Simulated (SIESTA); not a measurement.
# Energy of SiTe2 along an even scaling of the cell

System: SiTe2 (P-3m1, 3 atoms in the cell).
Method: Kohn-Sham DFT of a periodic cell, LDA, PseudoDojo 0.4 standard, converted to PSML, no spin polarisation (SIESTA 5.4.2).

The 7 runs differ only in the geometry, by an even scaling of the cell at fixed fractional positions. The structure derives from a Materials Project entry.

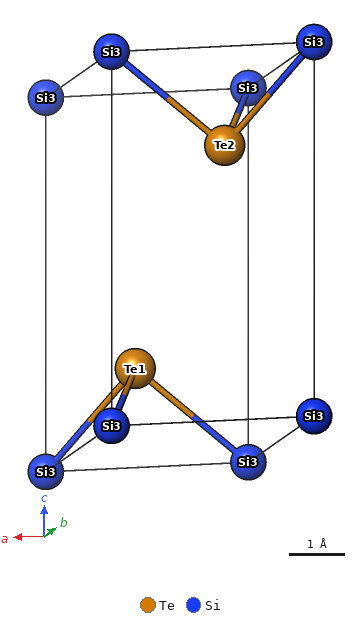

Figure 1. The structure of run 4 (ball-and-stick view of the cell of the calculation, seen at an oblique angle; atoms are numbered from 1 in the order of the input). An atom can appear more than once, as a periodic image.

## Input of run 4
```
SystemName                      SiTe2
SystemLabel                     SiTe2
NumberOfSpecies                 2
NumberOfAtoms                   3
%block ChemicalSpeciesLabel
  1  52 Te
  2  14 Si
%endblock ChemicalSpeciesLabel

LatticeConstant                 1.0 Ang
%block LatticeVectors
     3.8004703723     0.0000000000     0.0000000000
    -1.9002351861     3.2913038887     0.0000000000
     0.0000000000     0.0000000000     7.0790864000
%endblock LatticeVectors
AtomicCoordinatesFormat         Fractional
%block AtomicCoordinatesAndAtomicSpecies
     0.6666666667     0.3333333333     0.2265916000  1  Te
     0.3333333333     0.6666666667     0.7734084000  1  Te
     0.0000000000     0.0000000000     0.0000000000  2  Si
%endblock AtomicCoordinatesAndAtomicSpecies

%block kgrid.MonkhorstPack
    8   0   0  0.0
    0   8   0  0.0
    0   0   4  0.0
%endblock kgrid.MonkhorstPack
XC.Functional                   LDA
XC.Authors                      PW92
PAO.BasisSize                   DZP
PAO.EnergyShift                 0.003 Ry
Mesh.Cutoff                     500 Ry
OccupationFunction              FD
ElectronicTemperature           0.05 eV
MaxSCFIterations                120
SCF.MustConverge                false
SCF.Mixer.Method                Pulay
SCF.Mixer.Weight                0.25
SCF.Mixer.History               8
SCF.DM.Tolerance                5.0e-05
SCF.H.Tolerance                 1.0e-03 eV
WriteForces                     true
Charge.Mulliken                 end
%block PAO.Basis
  Te 4
  n=5 0 2
    5.613 0.000
  n=5 1 2
    7.253 0.000
  n=4 2 2
    3.260 0.000
  n=5 2 1
    7.253
%endblock PAO.Basis
```

Command:
```bash
siesta < SiTe2.fdf > SiTe2.out 2>&1
```

Run 6 differs from it as follows:
```diff
-     3.8004703723     0.0000000000     0.0000000000
-    -1.9002351861     3.2913038887     0.0000000000
-     0.0000000000     0.0000000000     7.0790864000
+     3.8504822966     0.0000000000     0.0000000000
+    -1.9252411483     3.3346154857     0.0000000000
+     0.0000000000     0.0000000000     7.1722429566
```

## Results, with one run withheld

```tsv
run	volume per atom (Å³)	free energy per atom, from the lowest run given (meV)	pressure (GPa)
1	27.745	6.62	2.29
2	28.336	0.85	0.88
3	28.926	0.00	−0.39
4	29.516	3.54	−1.51
5	30.107	11.02	−2.51
6	30.697	?	?
7	31.287	35.98	−4.19
```

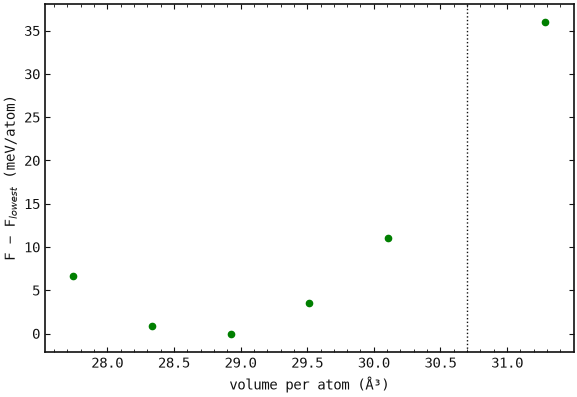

Figure 2. Free energy per atom of the runs given; the dotted line marks run 6.

What should run 6 give?

A cubic polynomial in V^(−2/3) (the Birch–Murnaghan form), fitted to the 6 runs given, misses them by at most 0.01 meV per atom. With x = V^(−2/3) − 0.10526 Å⁻², it reads F = 1.6506 − 2822.9 x + 1.0551e+06 x² + 3.2328e+06 x³ (meV per atom). At run 6 it gives 21.95 meV per atom, and the run itself gives 21.95. The slope of the fit gives a pressure −dF/dV of −3.41 GPa there, and the run prints −3.41 GPa. The fit has its minimum at 28.736 Å³ per atom, where V d²F/dV² gives 60.1 GPa. Cell shape and fractional positions are held, so this is the stiffness under even scaling; the relaxed bulk modulus wasn't computed and can be far lower in a crystal of layers, chains or molecules like this one.

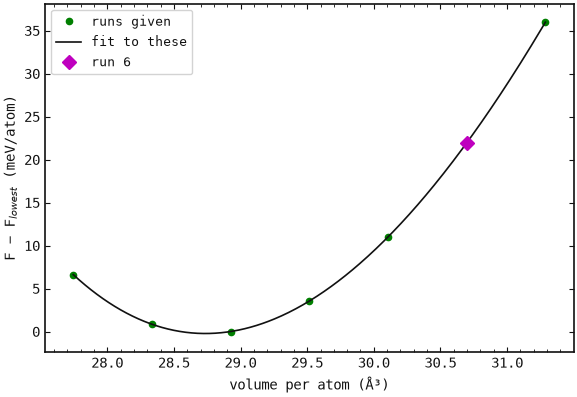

Figure 3. The fit and the withheld run.

## Some lines of the output (run 6)
```
[...]
outcell: Cell volume (Ang**3)        :     92.0907
stepf: Fermi-Dirac step function
siesta: Etot    =     -5809.176417
siesta: FreeEng =     -5809.188219
        iscf     Eharris(eV)        E_KS(eV)     FreeEng(eV)     dDmax    Ef(eV) dHmax(eV)
siesta: E_KS(eV) =            -5809.2248
siesta: E_KS - E_eggbox =     -5809.2248
siesta: Etot    =     -5809.224829
siesta: FreeEng =     -5809.236929
siesta:         Fermi =      -4.981627
siesta: Cell volume =         92.090724 Ang**3
    Orbital volume contribution        =           2.923306 eV
```

Notes: Points of doubt noted for this run: mulliken charges of long orbitals. With a small basis of atomic orbitals these values can differ much from converged plane-wave results.

Cost: 7 timed runs behind this (LDA single point; inputs of 3 atoms) needed 84 s to 1.8 min of wall time each (median 94 s), on one thread of Intel Xeon at 2.5 GHz (Skylake/Cascade Lake). The hosts were shared, so the times are rough.
